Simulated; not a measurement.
# Run report: Sr$_{12}$Ti$_{8}$O$_{27}$ (charge +1), single-point calculation (part 1 of 3)

Sr$_{12}$Ti$_{8}$O$_{27}$ (defect cell, 47 atoms in the cell, total charge +1), computed with DFT PBE, scalar-relativistic, plane waves, PAW, spin-polarised.

The structure derives from an entry of the Crystallography Open Database.

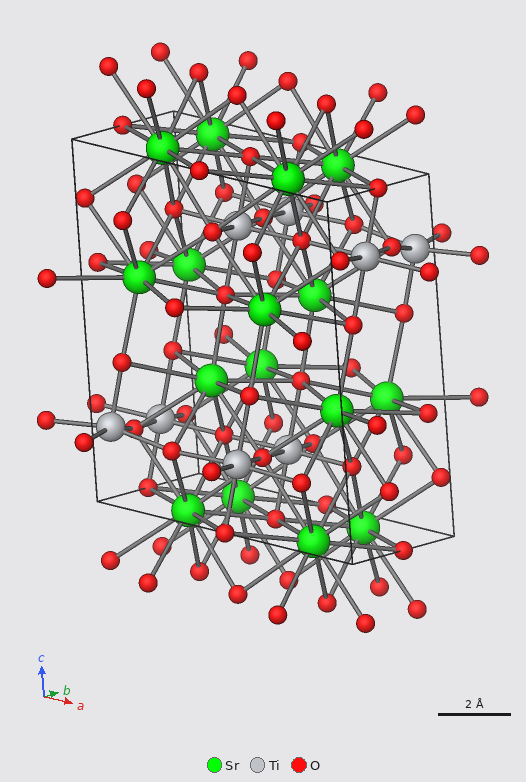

*The structure as given in the input (ball-and-stick view of the cell of the calculation, seen slightly off an axis; bonded neighbours outside the cell are drawn too). An atom can appear more than once, as a periodic image.*

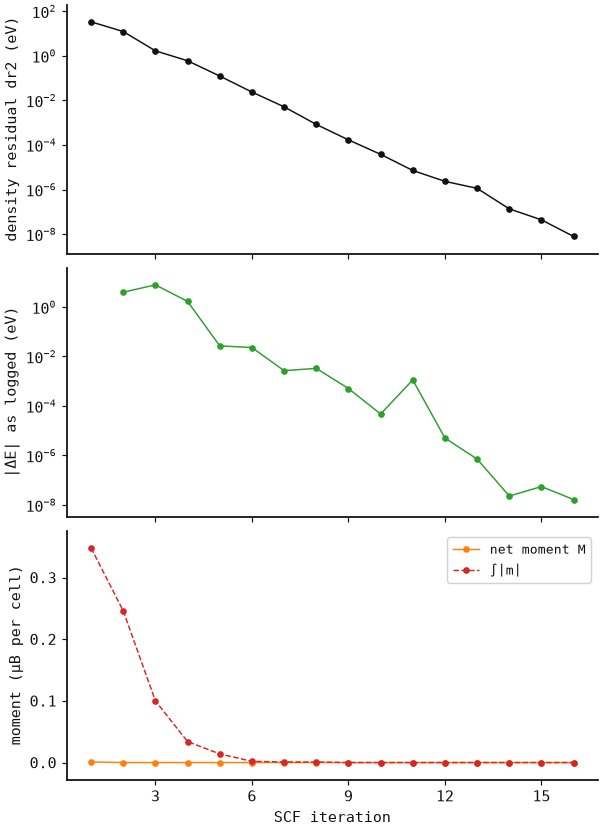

*Convergence of the self-consistent field: density residual dr2, size of the energy change and magnetic moment against the SCF iteration.*

The residual falls at every step. The net moment stays at 0.0 μB per cell, and ∫|m| falls to zero.

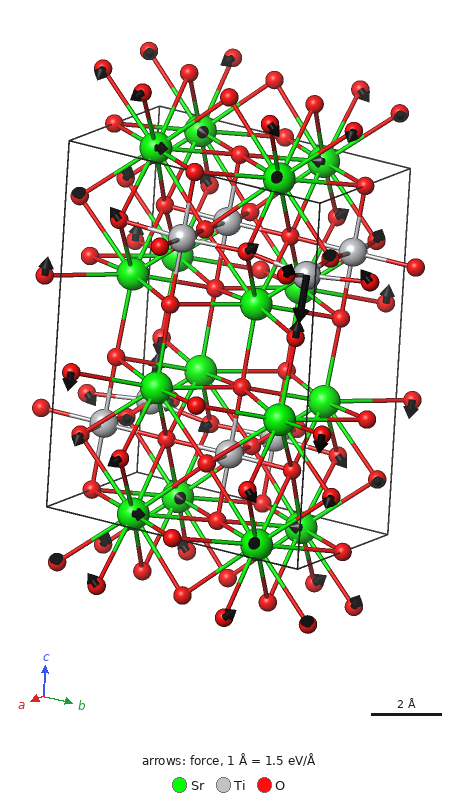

*Forces on the atoms as black arrows (ball-and-stick view of the cell of the calculation, seen slightly off an axis; bonded neighbours outside the cell are drawn too); the smallest are left out.*

The largest act on Ti13 (2.17 eV/Å); Ti20 (2.16 eV/Å); O24, O31 (0.86 eV/Å); O34, O37, O46 (0.70 eV/Å), among others. Atoms are counted from 1 in the order of the input and aren't labelled in the picture. 

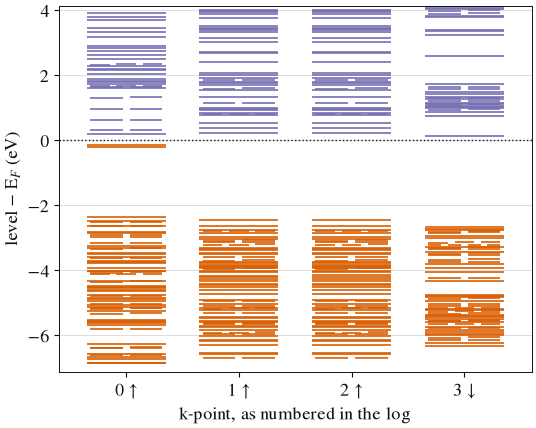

*Kohn–Sham levels near the Fermi level (dotted) at the few k-points that the log prints; levels within 0.02 eV of each other stand side by side.*

The system is metallic on the full mesh.

These pictures come from the run below.

## Input file
```yaml
crystal:
  lattice:
    - [0.0, -7.798, 0.0]
    - [-7.798, 0.0, 0.0]
    - [1.9495, 1.9495, -10.199995]
  atoms:
    - { symbol: Sr, position: [0.7452708991, 0.7454644094, -0.0005990316], spin: 0.2 }
    - { symbol: Sr, position: [0.7456386686, 0.2541965542, -0.0001279135], spin: 0.2 }
    - { symbol: Sr, position: [0.2539019113, 0.7459793136, -0.0003147988], spin: 0.2 }
    - { symbol: Sr, position: [0.2544263379, 0.2545650958, 0.0001307851], spin: 0.2 }
    - { symbol: Sr, position: [0.8372879563, 0.8374775239, 0.365194512] }
    - { symbol: Sr, position: [0.8379002253, 0.346406576, 0.3689949446] }
    - { symbol: Sr, position: [0.346256059, 0.8380916769, 0.3689151451] }
    - { symbol: Sr, position: [0.3455532828, 0.3458639221, 0.367133579] }
    - { symbol: Sr, position: [0.6540550355, 0.6541691427, 0.6323799406] }
    - { symbol: Sr, position: [0.653493268, 0.1619168999, 0.6306584131] }
    - { symbol: Sr, position: [0.1617713646, 0.6536621238, 0.6305826831] }
    - { symbol: Sr, position: [0.1622404601, 0.1623744628, 0.63442106] }
    - { symbol: Ti, position: [0.9467404508, 0.9469902906, 0.7886109064], spin: -0.06 }
    - { symbol: Ti, position: [0.9513921385, 0.4514437807, 0.806068403] }
    - { symbol: Ti, position: [0.4513061139, 0.9515924901, 0.8060386376] }
    - { symbol: Ti, position: [0.4510439506, 0.4512667954, 0.804242167] }
    - { symbol: Ti, position: [0.548558305, 0.5487840766, 0.1952181617] }
    - { symbol: Ti, position: [0.5484136242, 0.0484686936, 0.1935681309] }
    - { symbol: Ti, position: [0.048277104, 0.5485480252, 0.1935153404] }
    - { symbol: Ti, position: [0.0529152623, 0.053062614, 0.2109933403], spin: -0.06 }
    - { symbol: O, position: [-0.0001160508, 0.5003166193, -0.0002412309] }
    - { symbol: O, position: [0.4999260403, -3.46242e-05, -0.0002021074] }
    - { symbol: O, position: [0.4998590565, 0.5001032851, -0.000160384] }
    - { symbol: O, position: [0.9025666606, 0.9029479056, 0.6063170921] }
    - { symbol: O, position: [0.9026978948, 0.4029908474, 0.612181359] }
    - { symbol: O, position: [0.4028798246, 0.9030474744, 0.6121478991] }
    - { symbol: O, position: [0.4020298176, 0.4024111559, 0.6090170716] }
    - { symbol: O, position: [0.5977815756, 0.5979955834, 0.3906333809] }
    - { symbol: O, position: [0.596678126, 0.0971237442, 0.3873866268] }
    - { symbol: O, position: [0.0968601266, 0.596764558, 0.3873890675] }
    - { symbol: O, position: [0.0971047632, 0.097862362, 0.3932533498] }
    - { symbol: O, position: [0.7071449291, 0.9533752403, 0.8131754874], spin: 0.2 }
    - { symbol: O, position: [0.7015257487, 0.451673945, 0.8066063977] }
    - { symbol: O, position: [0.1993299588, 0.9536289293, 0.8134956826], spin: 0.2 }
    - { symbol: O, position: [0.2015372709, 0.4517792545, 0.8066898494] }
    - { symbol: O, position: [0.9530624623, 0.7074130978, 0.8130605705], spin: 0.2 }
    - { symbol: O, position: [0.9532792795, 0.1996250005, 0.8136349767], spin: 0.2 }
    - { symbol: O, position: [0.4514530886, 0.701756506, 0.8066383635] }
    - { symbol: O, position: [0.451593151, 0.2017303798, 0.8067539361] }
    - { symbol: O, position: [0.798167401, 0.5482415317, 0.1928315712] }
    - { symbol: O, position: [0.8003391241, 0.0464280908, 0.1860755632], spin: 0.2 }
    - { symbol: O, position: [0.2981675119, 0.5483143099, 0.1929959524] }
    - { symbol: O, position: [0.2924488493, 0.0466565588, 0.1863245306], spin: 0.2 }
    - { symbol: O, position: [0.5480719869, 0.7983603019, 0.1929400724] }
    - { symbol: O, position: [0.5482429464, 0.2982929723, 0.192915831] }
    - { symbol: O, position: [0.0464784235, 0.8005442528, 0.1863138841], spin: 0.2 }
    - { symbol: O, position: [0.046431594, 0.292588358, 0.1860691821], spin: 0.2 }
magnetization:
  spin_polarized: true
total_charge: 1
basis:
  ecutwfc: 420
  fft_grid_basis: typed
kpoints:
  mp_grid: { grid: [2, 2, 1] }
hamiltonian:
  xc: pbe
  pseudopotentials: { kind: paw }
scf:
  occupations: { method: gaussian, width: 0.05 }
output:
  forces: true
  stress: false
  eigenvalues: true
  bader: true
  write_density: true
  volumetric_format: npy
  populations: true
```

Launch command:
```bash
dft run input.yaml --threads 4 --pin off --max-ram 10240MiB --backend cpu --events-out ev --progress --plain --runs-dir out
```

## Log
```
Engine: dft, aarch64-unknown-linux-gnu
Pseudopotentials: kind: paw
Pseudopotential: Sr, paw, valence charge 10, recommended cutoff 420 eV (normal), Sr.paw
Pseudopotential: Ti, paw, valence charge 12, recommended cutoff 420 eV (normal), Ti.paw
Pseudopotential: O, paw, valence charge 6, recommended cutoff 420 eV (normal), O.paw
Functional definition: PBE
  parameter kappa = 0.804
  parameter beta = 0.06672455060314922
  exchange = pbe_x(kappa = kappa, mu = beta*pi^2/3)
  correlation = pbe_c(beta = beta)
Crystal: 47 atoms, lattice volume = 620.249 Å³
Basis set: ecut = 420 eV, 12085 PW (Γ), exchange–correlation on 108×108×144 points (8 copies of the dense FFT grid, shifted against one another)
Bands: 237, of which v1, the nominal top of the filled ones, is band 189 counted from 1 (188 counted from 0)
Symmetry: 1 space group operations
Space group: P1 (ITA 1), of the structure as read, at distance tolerance 8.5e-5 Å
Magnetic group: BNS 1.1 (UNI 1), of the structure as read, at distance tolerance 8.5e-5 Å
k-points: 4
Non-local potential: Sr, projectors of the file, l = 0: 3, l = 1: 2, l = 2: 2
Non-local potential: Ti, projectors of the file, l = 0: 3, l = 1: 2, l = 2: 3, l = 3: 1
Non-local potential: O, projectors of the file, l = 0: 2, l = 1: 2, l = 2: 1
PAW form: soft (Blöchl's): semilocal exchange-correlation on the pseudo side does not see the compensation charge
PAW one-centre angular grid: Sr, 110 points (default); XC on 64 Gauss nodes
PAW one-centre angular grid: Ti, 590 points (default); XC on 64 Gauss nodes
PAW one-centre angular grid: O, 110 points (default); XC on 64 Gauss nodes
Initial density: superposition of atomic densities (chi_scale 0.1, normalization cell, long waves kept (reshape's long-wave potential 0.64 eV rms))
Starting moments: Σ|m| = 2.52 μB on 14 of 47 sites
Initial wavefunctions: pseudopotential atomic-orbital guess
Functional: x = pbe(κ = 0.804, μ = 0.2195149727645171), c = pbe(β = 0.06672455060314922)
SCF iter   1: F=—  HF=-77931.563424 eV  |F-HF|=—  |Δ(HF+E_count)|=         —  Δρ=3.20e-2 (↑3.20e-2 ↓2.81e-2)  dr2=3.32e1  dr2_m=2.52e-1  M=0.001 μB ∫|m|=0.348 μB  β_m=0.30  ethr=3.10e-3  ⟨swp⟩=7.9  Hψ=9668  notcnv=0  defer=53
Mixer restart at iter 1: flushing history
preconditioner: auto → Resta (q_TF=auto, 2.511 Å⁻¹)  ε∞=4.7  [insulator: Δε(μ)=0.195 eV  Ē_g=13.108 eV  σ=0.050 eV  W_gap=0.99  n_scr=162 (ndim 8)  ℏωp=25.3 eV  f_vac=0.000  D(μ)=0.28/eV (n_scr^D=0)  ε∞_Penn≈4.7]
spin=Collinear: Resta preconditioning applied to the charge; magnetization (m = ρ↑ − ρ↓) channel mixes plain (no charge-response kernel on spin).
SCF iter   2: F=—  HF=-77927.626202 eV  |F-HF|=—  |Δ(HF+E_count)|=    3.94e0  Δρ=1.87e-2 (↑1.86e-2 ↓1.87e-2)  dr2=1.22e1  dr2_m=1.39e-1  M=0.000 μB ∫|m|=0.246 μB  β_m=0.50  ethr=3.10e-3  ⟨swp⟩=3.0  Hψ=2973  notcnv=0  defer=313
SCF iter   3: F=—  HF=-77935.435112 eV  |F-HF|=—  |Δ(HF+E_count)|=    7.81e0  Δρ=8.21e-3 (↑7.37e-3 ↓8.21e-3)  dr2=1.66e0  dr2_m=1.51e-2  M=-0.000 μB ∫|m|=0.100 μB  β_m=0.60  ethr=3.10e-3  ⟨swp⟩=3.0  Hψ=2976  notcnv=0  defer=313
SCF iter   4: F=—  HF=-77937.119391 eV  |F-HF|=—  |Δ(HF+E_count)|=    1.68e0  Δρ=4.84e-3 (↑4.84e-3 ↓4.74e-3)  dr2=5.96e-1  dr2_m=5.83e-4  M=-0.000 μB ∫|m|=0.034 μB  β_m=0.60  ethr=4.41e-4  ⟨swp⟩=3.2  Hψ=3623  notcnv=0  defer=318
SCF iter   5: F=—  HF=-77937.092554 eV  |F-HF|=—  |Δ(HF+E_count)|=   2.68e-2  Δρ=2.02e-3 (↑2.02e-3 ↓1.99e-3)  dr2=1.23e-1  dr2_m=4.83e-5  M=-0.000 μB ∫|m|=0.014 μB  β_m=0.70  ethr=1.58e-4  ⟨swp⟩=3.0  Hψ=3014  notcnv=0  defer=318
SCF iter   6: F=—  HF=-77937.115566 eV  |F-HF|=—  |Δ(HF+E_count)|=   2.30e-2  Δρ=9.11e-4 (↑9.11e-4 ↓9.09e-4)  dr2=2.36e-2  dr2_m=1.18e-6  M=-0.000 μB ∫|m|=0.002 μB  β_m=0.66  ethr=3.26e-5  ⟨swp⟩=2.0  Hψ=2606  notcnv=0  defer=318
SCF iter   7: F=—  HF=-77937.118228 eV  |F-HF|=—  |Δ(HF+E_count)|=   2.66e-3  Δρ=4.28e-4 (↑4.19e-4 ↓4.28e-4)  dr2=5.12e-3  dr2_m=1.78e-6  M=-0.000 μB ∫|m|=0.001 μB  β_m=0.69  ethr=6.26e-6  ⟨swp⟩=2.0  Hψ=3116  notcnv=0  defer=318
SCF iter   8: F=—  HF=-77937.121541 eV  |F-HF|=—  |Δ(HF+E_count)|=   3.31e-3  Δρ=1.64e-4 (↑1.61e-4 ↓1.64e-4)  dr2=8.33e-4  dr2_m=3.61e-7  M=0.000 μB ∫|m|=0.001 μB  β_m=0.72  ethr=1.36e-6  ⟨swp⟩=2.0  Hψ=2618  notcnv=0  defer=318
SCF iter   9: F=—  HF=-77937.122048 eV  |F-HF|=—  |Δ(HF+E_count)|=   5.07e-4  Δρ=7.28e-5 (↑7.28e-5 ↓7.18e-5)  dr2=1.69e-4  dr2_m=9.49e-8  M=0.000 μB ∫|m|=0.000 μB  β_m=0.73  ethr=2.21e-7  ⟨swp⟩=2.0  Hψ=3406  notcnv=0  defer=318
SCF iter  10: F=—  HF=-77937.122095 eV  |F-HF|=—  |Δ(HF+E_count)|=   4.73e-5  Δρ=3.86e-5 (↑3.86e-5 ↓3.76e-5)  dr2=3.79e-5  dr2_m=1.02e-8  M=0.000 μB ∫|m|=0.000 μB  β_m=0.69  ethr=4.49e-8  ⟨swp⟩=2.0  Hψ=2895  notcnv=0  defer=318
SCF iter  11: F=—  HF=-77937.123224 eV  |F-HF|=—  |Δ(HF+E_count)|=   1.13e-3  Δρ=1.77e-5 (↑1.76e-5 ↓1.77e-5)  dr2=7.15e-6  dr2_m=6.67e-9  M=0.000 μB ∫|m|=0.000 μB  β_m=0.75  ethr=1.01e-8  ⟨swp⟩=2.0  Hψ=3406  notcnv=0  defer=318
SCF iter  12: F=—  HF=-77937.123229 eV  |F-HF|=—  |Δ(HF+E_count)|=   5.05e-6  Δρ=9.44e-6 (↑9.44e-6 ↓9.31e-6)  dr2=2.33e-6  dr2_m=8.68e-10  M=0.000 μB ∫|m|=0.000 μB  β_m=0.75  ethr=1.90e-9  ⟨swp⟩=2.0  Hψ=3096  notcnv=0  defer=318
SCF iter  13: F=—  HF=-77937.123230 eV  |F-HF|=—  |Δ(HF+E_count)|=   7.16e-7  Δρ=6.30e-6 (↑6.28e-6 ↓6.30e-6)  dr2=1.13e-6  dr2_m=6.11e-11  M=0.000 μB ∫|m|=0.000 μB  β_m=0.65  ethr=6.19e-10  ⟨swp⟩=2.4  Hψ=3101  notcnv=0  defer=318
SCF iter  14: F=—  HF=-77937.123230 eV  |F-HF|=—  |Δ(HF+E_count)|=   2.30e-8  Δρ=2.24e-6 (↑2.22e-6 ↓2.24e-6)  dr2=1.36e-7  dr2_m=6.79e-12  M=0.000 μB ∫|m|=0.000 μB  β_m=0.72  ethr=2.99e-10  ⟨swp⟩=2.0  Hψ=2466  notcnv=0  defer=318
SCF iter  15: F=—  HF=-77937.123230 eV  |F-HF|=—  |Δ(HF+E_count)|=   5.53e-8  Δρ=1.18e-6 (↑1.18e-6 ↓1.18e-6)  dr2=4.38e-8  dr2_m=3.75e-13  M=0.000 μB ∫|m|=0.000 μB  β_m=0.71  ethr=3.60e-11  ⟨swp⟩=2.0  Hψ=2940  notcnv=0  defer=318
SCF iter  16: F=-77937.123230 eV  HF=-77937.123230 eV  |F-HF|=1.27e-9  |Δ(HF+E_count)|=   1.66e-8  Δρ=5.34e-7 (↑5.28e-7 ↓5.34e-7)  dr2=7.85e-9  dr2_m=1.91e-13  M=0.000 μB ∫|m|=0.000 μB  ethr=1.16e-11  ⟨swp⟩=13.0  Hψ=11179  notcnv=0
SCF 1 converged in 16 iterations: F = -77937.123230 eV  dr2 = 7.85e-9
  greatest PAW one-centre occupation: 0.999 electrons in one spin orbital (limit 2), on the Ti atom at site 16 (counted from 0), in its partial waves of l = 0
WARN: the starting moments were not kept: the SCF closed with an absolute magnetisation of 7.3e-7 μB, where they sum to 2.52 μB in size (14 sites). That is at most 0.1 of that sum. Measured as dr2_m measures the in/out step, that magnetisation stands 3.0e-14 eV from none, at or under the dr2_threshold of 1.0e-7 eV: it is no larger than a step whose dr2_m would equal this threshold. The system may hold no moment; this SCF shows only that its start led to no more than that. To try another start: raise the starting moments (crystal.atoms[].spin, magnetization.per_species, magnetization.initial_magnetization, or on a non-collinear deck that types none of these the spinor_matrix: blocks that start its atoms; where the total moment is fixed, keep their sum and leave initial_magnetization as it is; typed ones take the place of any that the run laid by itself, positive ones on a crystal's lanthanoids without a Hubbard term where scf.initial_density.shell_occupations: [] is typed) or, if the notice of its spin-set hold's release reads "site moments contracting" or "site moments show no strong build", lengthen the hold (scf.mixing.spin_hold: { on: { confirm: 4 } }). Each may lead to a state that holds a moment. A second SCF, from the converged charge density, with the starting moments and any scf.initial_density.shell_occupations laid on it anew, would have followed, and was not run: the deck does not ask for one (magnetization.retry_lost_moments is false, the default). To let it run, set magnetization.retry_lost_moments: true and run the deck again, where that key's refused combinations let it; where memory then withholds it, that run's warning says so.
SCF converged after 16 iterations
Magnetization: 0.0000 μB (188.5000 up, 188.5000 down)
Absolute magnetization: 0.0000 μB (∫|ρ↑−ρ↓|, with the PAW one-centre terms)
Spin contamination: 0.0000 ħ² per cell (⟨S²⟩ above its minimum at these occupations)
Per-site moments (μB) at R_I (Å): [(-1.3128085486213063e-9, 1.1167795542848358), (-1.8570719633782086e-9, 1.1183567238165169), (-1.8614451057018003e-9, 1.1186908278660257), (-1.1099712881711016e-9, 1.117061221772376), (-2.0010700687030998e-10, 1.0147874561212553), (-7.584205302133417e-11, 1.0233769798031955), (-6.309337626194069e-10, 1.0235767721531337), (-2.381003794648177e-10, 1.0178836467210128), (-1.8045840369007716e-10, 1.0173287283347658), (-4.709886721336638e-10, 1.0237263810670132), (2.9639839975504844e-10, 1.0233990827135333), (-3.786160286820384e-10, 1.0149230460073206), (-3.6560680502743758e-9, 0.7670298728529572), (-6.948637360309109e-9, 0.8041403057302929), (-7.1585884010244476e-9, 0.8040427836732299), (-3.0809270747331113e-9, 0.8038790644873233), (-3.2822171230512086e-9, 0.8036932096295334), (-8.738522442799744e-9, 0.8040169078213706), (-4.6415221339920875e-9, 0.8039770287905692), (-5.804841380246092e-9, 0.766875328767643), (-5.913216420034521e-9, 0.8149531332224988), (-5.028185316890054e-9, 0.8152419000767683), (3.020214395396288e-9, 0.822055130038233), (-1.2085530116628819e-8, 0.7670298728529572), (-1.1979684989258139e-8, 0.8157796538952481), (-6.515629454663509e-9, 0.8157949291679355), (1.0422697661759285e-9, 0.8214094737141535), (-1.1522808294611002e-9, 0.8222107957448753), (-5.492676792565187e-9, 0.8154914059075452), (-1.191909948604918e-8, 0.8157237926222973), (-1.270364371963284e-8, 0.766875328767643), (3.7065543478929156e-8, 0.7971838275415289), (-7.20973639976435e-11, 0.8038790644873233), (3.2619780578674665e-8, 0.7993746112503307), (-3.3943599868010068e-9, 0.8041403057302929), (3.744664739654189e-8, 0.7969710787475812), (3.275101735727871e-8, 0.7994840704691002), (-1.8973444730932728e-9, 0.8038805005458179), (-1.3590663116704377e-9, 0.8040427836732299), (-4.076273984955504e-9, 0.8039770287905692), (3.340205627471717e-8, 0.7993238003600904), (-5.616563682161736e-10, 0.8036932096295334), (3.8063612200934874e-8, 0.7971263639898701), (-1.087448603752216e-9, 0.8040169078213706), (-2.003114825826712e-9, 0.8039558092092326), (3.257657553287308e-8, 0.799198047568958), (3.756430691391171e-8, 0.7974455647846644)]
Free energy (F): -77937.123230 eV
Harris-Foulkes:  -77937.123230 eV  (|F-HF|=1.27e-9)
Internal energy: -77937.123222 eV  (E = F + TS)
E sigma→0 (E₀):  -77937.123226 eV
Entropy (-TS):   -0.000008 eV (-0.000 meV/atom)
Fermi energy:    11.612200 eV
--- Per-component energies (eV) ---
  E_band       = -2013.901663
  E_kinetic    = 9886.720765
  E_local      = -25422.142016  (includes V_loc(G=0)·N_el)
  E_nonlocal   = 3739.442410
  E_hartree    = 9037.559542
  E_xc         = -4885.789429
  E_vxc        = -5507.906503  (∫ρ·V_xc dr)
  E_paw        = -44962.523173  (= ΣΔE_a)
  E_vpaw       = -2785.204319  (= ΣTr[D̂ρ^β])
  E_aug_tail   = 0.067419  (compensation charges beyond the density's cutoff)
  E_ewald      = -25330.458740
  E_smearing   = -0.000008  (= −TS)
  E_closure    = -0.000000  (closes the sum)
  E_deformation_potential = 19.778438  (in the stress; not in F)
  Σ components = -77937.123230   (vs F -77937.123230, Δ=0.00e0)
```

The run behind this (47 atoms in its input) took 6 min on 4 threads of Arm Neoverse V1, with a peak memory of 3.3 GiB. The host was shared, so the time is rough. The program was a development build.
